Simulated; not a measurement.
# C: geometry relaxation (part 1 of 4)

- system: C (slab, 25 atoms in the cell)
- method: DFT PBE+D3(BJ), scalar-relativistic, plane waves, PAW, spin-polarised

The structure derives from an entry of the Crystallography Open Database. The input holds or restrains some coordinates. It belongs to a series of runs on one base structure; here: C put at a top C site.

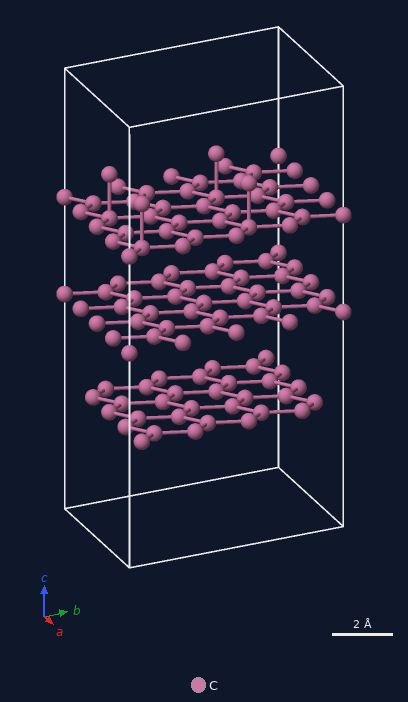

Fig. 1: The structure as given in the input (ball-and-stick view of the 2 × 2 repeat of the cell, with the vacuum cut short, seen slightly off an axis). An atom can appear more than once, as a periodic image. Near neighbours in the periodic cell (some may lie outside the picture): C has 3 C at 1.42 Å; C has 4 C at 1.42 to 1.52 Å; C has 1 C at 1.52 Å.

## Results in brief

| quantity | value |
| --- | --- |
| outcome | converged under the restraints of the input |
| electrons treated | 100 |
| free energy | −6269.6121 eV |
| work function, top face | 5.88 eV |
| work function, bottom face | 4.27 eV |
| Fermi energy | −0.162 eV |
| gap on the k-point mesh | none (metallic) |
| net moment of the cell | 0.25 μB |
| integrated absolute moment | 0.35 μB |
| final volume | 540.95 Å³ |
| work function (upper face) | 5.88 eV |
| largest force (length of the vector) at the end, held atoms and coordinates included | 0.015 eV/Å |
| hardware | 4 threads of Arm Neoverse V2, 24 GiB of memory available, shared host |
| wall time | 4.5 min (CPU time 18 min) |
| peak memory | 1.4 GiB |

## Notes

The program warns: the exchange-correlation potential is rough where the density is thin.

## Input file
```yaml
crystal:
  lattice:
    - [4.9300990165, 0.0, 0.0]
    - [-2.4650495082, 4.2695909914, 0.0]
    - [0.0, 0.0, 25.69871234]
  atoms:
    - { symbol: C, position: [0.8333333333, 0.6666666667, 0.3307558716] }
    - { symbol: C, position: [0.8333333333, 0.1666666667, 0.3307558716] }
    - { symbol: C, position: [0.3333333333, 0.6666666667, 0.3307558716] }
    - { symbol: C, position: [0.3333333333, 0.1666666667, 0.3307558716] }
    - { symbol: C, position: [0.6666666667, 0.3333333333, 0.330818521] }
    - { symbol: C, position: [0.6666666667, 0.8333333333, 0.330818521] }
    - { symbol: C, position: [0.1666666667, 0.3333333333, 0.330818521] }
    - { symbol: C, position: [0.1666666667, 0.8333333333, 0.330818521] }
    - { symbol: C, position: [0.1666666667, 0.8333333333, 0.4610562199] }
    - { symbol: C, position: [0.1666666667, 0.3333333333, 0.4610562199] }
    - { symbol: C, position: [0.6666666667, 0.8333333333, 0.4610562199] }
    - { symbol: C, position: [0.6666666667, 0.3333333333, 0.4610562199] }
    - { symbol: C, position: [0.0, 0.5, 0.4611188691] }
    - { symbol: C, position: [0.0, 0.0, 0.4611188691] }
    - { symbol: C, position: [0.5, 0.5, 0.4611188691] }
    - { symbol: C, position: [0.5, 0.0, 0.4611188691] }
    - { symbol: C, position: [0.5, 0.0, 0.5913565681] }
    - { symbol: C, position: [0.5, 0.5, 0.5913565681] }
    - { symbol: C, position: [0.0, 0.0, 0.5913565681] }
    - { symbol: C, position: [0.0, 0.5, 0.5913565681] }
    - { symbol: C, position: [0.3333333333, 0.6666666667, 0.5914192174] }
    - { symbol: C, position: [0.3333333333, 0.1666666667, 0.5914192174] }
    - { symbol: C, position: [0.8333333333, 0.6666666667, 0.5914192174] }
    - { symbol: C, position: [0.8333333333, 0.1666666667, 0.5914192174] }
    - { symbol: C, position: [0.8333333333, 0.1666666667, 0.6505661497], spin: 2.0 }
basis:
  ecutwfc: 420
kpoints:
  mp_grid: { grid: [6, 6, 1] }
hamiltonian:
  xc: pbe
  dispersion: d3bj
scf:
  occupations: { method: gaussian, width: 0.05 }
output:
  forces: true
  eigenvalues: true
  populations: true
  write_density: true
  write_potential: true
  elf: true
  volumetric_format: npy
magnetization:
  spin_polarized: true
relax:
  adjacent_minimum: "off"
  f_tol: 0.03
  max_steps: 70
  constraints: [{ sites: [0, 1, 2, 3, 4, 5, 6, 7] }]
efield:
  axis: 3
  dipole_correction: true
  ramp_width: 0.04
```

Run as:
```bash
dft run input.yaml --threads 4 --pin off --max-ram 10240MiB --backend cpu --events-out ev --progress --plain --runs-dir out
```

## The program's output
```
Engine: dft, aarch64-unknown-linux-gnu
Pseudopotentials: kind: paw
Pseudopotential: C, paw, valence charge 4, recommended cutoff 420 eV (normal), C.paw
Functional definition: PBE
  parameter kappa = 0.804
  parameter beta = 0.06672455060314922
  exchange = pbe_x(kappa = kappa, mu = beta*pi^2/3)
  correlation = pbe_c(beta = beta)
Crystal: 25 atoms, lattice volume = 540.945 Å³
Basis set: ecut = 420 eV, 10543 PW (Γ), exchange–correlation on 72×72×360 points (8 copies of the dense FFT grid, shifted against one another)
Bands: 76, of which v1, the nominal top of the filled ones, is band 50 counted from 1 (49 counted from 0)
Symmetry: 6 space group operations
k-points: 7 of 36 (time reversal used)
Non-local potential: C, projectors of the file, l = 0: 2, l = 1: 2, l = 2: 1
PAW form: soft (Blöchl's): semilocal exchange-correlation on the pseudo side does not see the compensation charge
PAW one-centre angular grid: C, 110 points (default); XC on 64 Gauss nodes
Initial density: superposition of atomic densities (neutral atoms: chi_scale 0, normalization atom)
Starting moments: Σ|m| = 2 μB on 1 of 25 sites
Initial wavefunctions: pseudopotential atomic-orbital guess
Functional: x = pbe(κ = 0.804, μ = 0.2195149727645171), c = pbe(β = 0.06672455060314922)
SCF iter   1: F=—  HF=-6281.533190 eV  |F-HF|=—  |Δ(HF+E_count)|=         —  Δρ=4.36e-2 (↑4.36e-2 ↓4.19e-2)  dr2=3.51e1  dr2_m=6.17e-1  M=0.666 μB ∫|m|=0.780 μB  β_m=0.30  ethr=3.10e-3  p=0.000 e·Å  D=1.21e-7 V/Å  ΔV_dip=-0.00 eV  dr2_dipole=4.49e-1  V_vac-E_F(+/−)=7.80/7.80 eV  ⟨swp⟩=9.7  Hψ=6073  notcnv=0  defer=97
efield: sawtooth ramp at fractional position 0.9707 (placed from the atoms, in the widest stretch of the axis that holds none; the zero of the levels goes with the place), width 0.0400; the density the first Hamiltonian is built on has a dipole p = 0.000 e·Å; the dipole correction subtracts the counter field D = 1.21e-7 V/Å, which shifts the + side's vacuum level by -0.00 eV against the − side's; the planar-averaged density in the ramp window peaks in size at 2.6e-7 e/Å³
preconditioner: auto → Resta (q_TF=auto, 2.059 Å⁻¹)  ε∞=2.0  [insulator: Δε(μ)=0.179 eV  Ē_g=15.951 eV  σ=0.050 eV  W_gap=0.99  n_scr=82 (ndim 8)  ℏωp=16.0 eV  f_vac=0.564  D(μ)=0.10/eV (n_scr^D=0)  ε∞_Penn≈2.0  vacuum switching on, ρ_ref=1.8e-2 e/Å³]
spin=Collinear: Resta preconditioning applied to the charge; magnetization (m = ρ↑ − ρ↓) channel mixes plain (no charge-response kernel on spin).
SCF iter   2: F=—  HF=-6274.959726 eV  |F-HF|=—  |Δ(HF+E_count)|=    6.57e0  Δρ=2.93e-2 (↑2.85e-2 ↓2.93e-2)  dr2=2.87e1  dr2_m=1.25e-1  M=1.229 μB ∫|m|=1.547 μB  β_m=0.30  ethr=3.10e-3  p=0.255 e·Å  D=8.54e-2 V/Å  ΔV_dip=-2.20 eV  dr2_dipole=7.76e0  V_vac-E_F(+/−)=6.10/8.30 eV  ⟨swp⟩=3.0  Hψ=2074  notcnv=0  defer=265  κ⁻¹=1.0e0(r=1)
SCF iter   3: F=—  HF=-6273.583816 eV  |F-HF|=—  |Δ(HF+E_count)|=    1.38e0  Δρ=2.67e-2 (↑2.67e-2 ↓2.39e-2)  dr2=3.79e1  dr2_m=2.97e-1  M=0.717 μB ∫|m|=0.763 μB  β_m=0.30  ethr=3.10e-3  p=-0.286 e·Å  D=-9.56e-2 V/Å  ΔV_dip=2.46 eV  dr2_dipole=1.25e1  V_vac-E_F(+/−)=7.34/4.89 eV  ⟨swp⟩=2.4  Hψ=1509  notcnv=0  defer=270  κ⁻¹=4.0e-2(r=2)
SCF iter   4: F=—  HF=-6269.999700 eV  |F-HF|=—  |Δ(HF+E_count)|=    3.58e0  Δρ=1.25e-2 (↑1.25e-2 ↓9.99e-3)  dr2=2.60e0  dr2_m=1.55e-1  M=0.479 μB ∫|m|=0.660 μB  β_m=0.30  ethr=3.10e-3  p=-0.012 e·Å  D=-3.94e-3 V/Å  ΔV_dip=0.10 eV  dr2_dipole=4.21e-2  V_vac-E_F(+/−)=6.17/6.07 eV  ⟨swp⟩=2.8  Hψ=2053  notcnv=0  defer=259  κ⁻¹=2.9e-2(r=3)
SCF iter   5: F=—  HF=-6269.514445 eV  |F-HF|=—  |Δ(HF+E_count)|=   4.85e-1  Δρ=4.87e-3 (↑4.21e-3 ↓4.87e-3)  dr2=7.03e-1  dr2_m=4.80e-2  M=0.608 μB ∫|m|=0.809 μB  β_m=0.30  ethr=2.60e-3  p=-0.061 e·Å  D=-2.03e-2 V/Å  ΔV_dip=0.52 eV  dr2_dipole=3.12e-1  V_vac-E_F(+/−)=5.69/5.17 eV  ⟨swp⟩=2.9  Hψ=1942  notcnv=0  defer=269  κ⁻¹=2.1e-4(r=4)
SCF iter   6: F=—  HF=-6269.493223 eV  |F-HF|=—  |Δ(HF+E_count)|=   2.12e-2  Δρ=3.96e-3 (↑3.96e-3 ↓3.52e-3)  dr2=1.75e-1  dr2_m=4.78e-2  M=0.454 μB ∫|m|=0.664 μB  β_m=0.30  ethr=7.03e-4  p=-0.130 e·Å  D=-4.35e-2 V/Å  ΔV_dip=1.12 eV  dr2_dipole=3.66e-2  V_vac-E_F(+/−)=5.81/4.69 eV  ⟨swp⟩=1.0  Hψ=795  notcnv=0  defer=269  κ⁻¹=1.5e-4(r=5)
SCF iter   7: F=—  HF=-6269.497784 eV  |F-HF|=—  |Δ(HF+E_count)|=   4.56e-3  Δρ=3.02e-3 (↑3.02e-3 ↓2.50e-3)  dr2=2.95e-2  dr2_m=3.40e-2  M=0.418 μB ∫|m|=0.612 μB  β_m=0.30  ethr=1.75e-4  p=-0.193 e·Å  D=-6.45e-2 V/Å  ΔV_dip=1.66 eV  dr2_dipole=4.82e-3  V_vac-E_F(+/−)=5.98/4.32 eV  ⟨swp⟩=2.1  Hψ=1404  notcnv=0  defer=273  κ⁻¹=1.5e-5(r=6)
SCF iter   8: F=—  HF=-6269.514979 eV  |F-HF|=—  |Δ(HF+E_count)|=   1.72e-2  Δρ=2.22e-3 (↑2.22e-3 ↓1.97e-3)  dr2=3.89e-2  dr2_m=2.10e-2  M=0.420 μB ∫|m|=0.594 μB  β_m=0.85  ethr=2.95e-5  p=-0.199 e·Å  D=-6.66e-2 V/Å  ΔV_dip=1.71 eV  dr2_dipole=1.74e-2  V_vac-E_F(+/−)=5.94/4.23 eV  ⟨swp⟩=2.1  Hψ=1245  notcnv=0  defer=273
Mixer restart at iter 8: flushing history
spin-set hold released at iteration 8 (site moments contracting): the magnetisation degrees of freedom join the quasi-Newton model from the next iteration; the mixer history was flushed
SCF iter   9: F=—  HF=-6269.550733 eV  |F-HF|=—  |Δ(HF+E_count)|=   3.58e-2  Δρ=1.93e-3 (↑8.16e-4 ↓1.93e-3)  dr2=2.39e-1  dr2_m=6.89e-3  M=0.303 μB ∫|m|=0.463 μB  β_m=0.86  ethr=2.95e-5  p=-0.149 e·Å  D=-4.98e-2 V/Å  ΔV_dip=1.28 eV  dr2_dipole=1.11e-1  V_vac-E_F(+/−)=5.79/4.51 eV  ⟨swp⟩=2.1  Hψ=1435  notcnv=0  defer=273  κ⁻¹=1.0e0(r=1)
density mixer auto → broyden: no gap read (density of states about μ 0.36 of a free-electron gas's, 82 screened modes)
SCF iter  10: F=—  HF=-6269.536181 eV  |F-HF|=—  |Δ(HF+E_count)|=   1.46e-2  Δρ=1.25e-3 (↑1.25e-3 ↓6.70e-4)  dr2=2.63e-2  dr2_m=3.85e-3  M=0.361 μB ∫|m|=0.484 μB  β_m=1.20  ethr=2.95e-5  p=-0.186 e·Å  D=-6.23e-2 V/Å  ΔV_dip=1.60 eV  dr2_dipole=4.99e-3  V_vac-E_F(+/−)=5.89/4.28 eV  ⟨swp⟩=2.0  Hψ=1336  notcnv=0  defer=275  κ⁻¹=1.7e-2(r=2)
SCF iter  11: F=—  HF=-6269.539503 eV  |F-HF|=—  |Δ(HF+E_count)|=   3.32e-3  Δρ=7.28e-4 (↑7.28e-4 ↓6.55e-4)  dr2=3.43e-3  dr2_m=2.13e-3  M=0.285 μB ∫|m|=0.393 μB  β_m=1.20  ethr=2.63e-5  p=-0.183 e·Å  D=-6.11e-2 V/Å  ΔV_dip=1.57 eV  dr2_dipole=1.03e-3  V_vac-E_F(+/−)=5.86/4.29 eV  ⟨swp⟩=1.7  Hψ=1017  notcnv=0  defer=275  κ⁻¹=1.4e-3(r=3)
SCF iter  12: F=—  HF=-6269.544759 eV  |F-HF|=—  |Δ(HF+E_count)|=   5.26e-3  Δρ=3.25e-4 (↑3.25e-4 ↓3.22e-4)  dr2=9.17e-3  dr2_m=1.02e-4  M=0.234 μB ∫|m|=0.291 μB  β_m=1.20  ethr=3.43e-6  p=-0.190 e·Å  D=-6.34e-2 V/Å  ΔV_dip=1.63 eV  dr2_dipole=1.92e-5  V_vac-E_F(+/−)=5.89/4.26 eV  ⟨swp⟩=2.5  Hψ=1648  notcnv=0  defer=275  κ⁻¹=3.6e-4(r=4)
SCF iter  13: F=—  HF=-6269.545275 eV  |F-HF|=—  |Δ(HF+E_count)|=   5.16e-4  Δρ=5.17e-4 (↑3.38e-4 ↓5.17e-4)  dr2=2.10e-2  dr2_m=6.09e-4  M=0.217 μB ∫|m|=0.277 μB  β_m=1.20  ethr=3.43e-6  p=-0.183 e·Å  D=-6.12e-2 V/Å  ΔV_dip=1.57 eV  dr2_dipole=9.50e-3  V_vac-E_F(+/−)=5.88/4.31 eV  ⟨swp⟩=2.0  Hψ=1196  notcnv=0  defer=275  κ⁻¹=2.2e-4(r=5)
SCF iter  14: F=—  HF=-6269.545706 eV  |F-HF|=—  |Δ(HF+E_count)|=   4.31e-4  Δρ=2.41e-4 (↑1.27e-4 ↓2.41e-4)  dr2=2.93e-3  dr2_m=1.23e-4  M=0.255 μB ∫|m|=0.282 μB  β_m=1.20  ethr=3.43e-6  p=-0.191 e·Å  D=-6.39e-2 V/Å  ΔV_dip=1.64 eV  dr2_dipole=1.30e-3  V_vac-E_F(+/−)=5.91/4.27 eV  ⟨swp⟩=2.0  Hψ=1378  notcnv=0  defer=275  κ⁻¹=1.0e-4(r=6)
SCF iter  15: F=—  HF=-6269.545878 eV  |F-HF|=—  |Δ(HF+E_count)|=   1.72e-4  Δρ=5.55e-5 (↑5.04e-5 ↓5.55e-5)  dr2=1.16e-4  dr2_m=1.17e-6  M=0.248 μB ∫|m|=0.281 μB  β_m=1.20  ethr=2.93e-6  p=-0.189 e·Å  D=-6.33e-2 V/Å  ΔV_dip=1.63 eV  dr2_dipole=2.70e-5  V_vac-E_F(+/−)=5.90/4.28 eV  ⟨swp⟩=1.2  Hψ=1031  notcnv=0  defer=275  κ⁻¹=7.0e-6(r=7)
SCF iter  16: F=—  HF=-6269.546171 eV  |F-HF|=—  |Δ(HF+E_count)|=   2.93e-4  Δρ=4.67e-5 (↑2.60e-5 ↓4.67e-5)  dr2=3.37e-4  dr2_m=1.65e-6  M=0.242 μB ∫|m|=0.275 μB  β_m=1.20  ethr=1.16e-7  p=-0.189 e·Å  D=-6.31e-2 V/Å  ΔV_dip=1.62 eV  dr2_dipole=1.55e-4  V_vac-E_F(+/−)=5.90/4.28 eV  ⟨swp⟩=2.0  Hψ=1516  notcnv=0  defer=275  κ⁻¹=2.7e-6(r=8)
SCF iter  17: F=—  HF=-6269.546206 eV  |F-HF|=—  |Δ(HF+E_count)|=   3.55e-5  Δρ=3.40e-5 (↑1.98e-5 ↓3.40e-5)  dr2=1.53e-4  dr2_m=1.16e-6  M=0.249 μB ∫|m|=0.282 μB  β_m=1.20  ethr=1.16e-7  p=-0.190 e·Å  D=-6.34e-2 V/Å  ΔV_dip=1.63 eV  dr2_dipole=6.99e-5  V_vac-E_F(+/−)=5.90/4.27 eV  ⟨swp⟩=1.7  Hψ=841  notcnv=0  defer=275  κ⁻¹=1.3e-6(r=8)
SCF iter  18: F=—  HF=-6269.546204 eV  |F-HF|=—  |Δ(HF+E_count)|=   2.22e-6  Δρ=1.22e-5 (↑8.39e-6 ↓1.22e-5)  dr2=2.44e-5  dr2_m=1.20e-7  M=0.246 μB ∫|m|=0.280 μB  β_m=1.20  ethr=1.16e-7  p=-0.189 e·Å  D=-6.32e-2 V/Å  ΔV_dip=1.63 eV  dr2_dipole=1.14e-5  V_vac-E_F(+/−)=5.90/4.28 eV  ⟨swp⟩=1.0  Hψ=854  notcnv=0  defer=275  κ⁻¹=4.6e-6(r=8)
SCF iter  19: F=—  HF=-6269.546204 eV  |F-HF|=—  |Δ(HF+E_count)|=   6.52e-7  Δρ=2.91e-6 (↑2.91e-6 ↓2.84e-6)  dr2=1.16e-7  dr2_m=2.55e-8  M=0.247 μB ∫|m|=0.281 μB  β_m=1.20  ethr=2.25e-8  p=-0.189 e·Å  D=-6.33e-2 V/Å  ΔV_dip=1.63 eV  dr2_dipole=1.82e-8  V_vac-E_F(+/−)=5.90/4.27 eV  ⟨swp⟩=37.7  Hψ=14448  notcnv=0  κ⁻¹=6.0e-7(r=8)
SCF iter  20: F=-6269.546204 eV  HF=-6269.546204 eV  |F-HF|=1.68e-7  |Δ(HF+E_count)|=   1.06e-7  Δρ=1.16e-6 (↑1.16e-6 ↓1.12e-6)  dr2=1.30e-8  dr2_m=1.41e-9  M=0.247 μB ∫|m|=0.281 μB  ethr=1.16e-10  p=-0.189 e·Å  D=-6.33e-2 V/Å  ΔV_dip=1.63 eV  dr2_dipole=5.58e-10  V_vac-E_F(+/−)=5.90/4.27 eV  ⟨swp⟩=10.3  Hψ=6694  notcnv=0
SCF 1 converged in 20 iterations: F = -6269.546204 eV  dr2 = 1.30e-8
  greatest PAW one-centre occupation: 0.762 electrons in one spin orbital (limit 2), on the C atom at site 24 (counted from 0), in its partial waves of l = 0
relax step   1: F+E_penalty+E_count = -6269.54620378 eV  Δ(F+E_penalty+E_count) = +0.000e0 eV  max|allowed force component| = 1.639e0 eV/Å  Δτ_max = 0.0000 Å  (20 SCF iters, dr2 threshold 2.25e-5 eV, accepted)
Initial density: handed on by an earlier stage of this run
Starting moments: Σ|m| = 2 μB on 1 of 25 sites; this step starts from the density that it was given
Initial wavefunctions: those handed on with the density
iter 1 solved again at ethr=3.63e-4 eV; its pass at ethr=3.10e-3 eV (dr2=3.63e-1 eV) is discarded
```
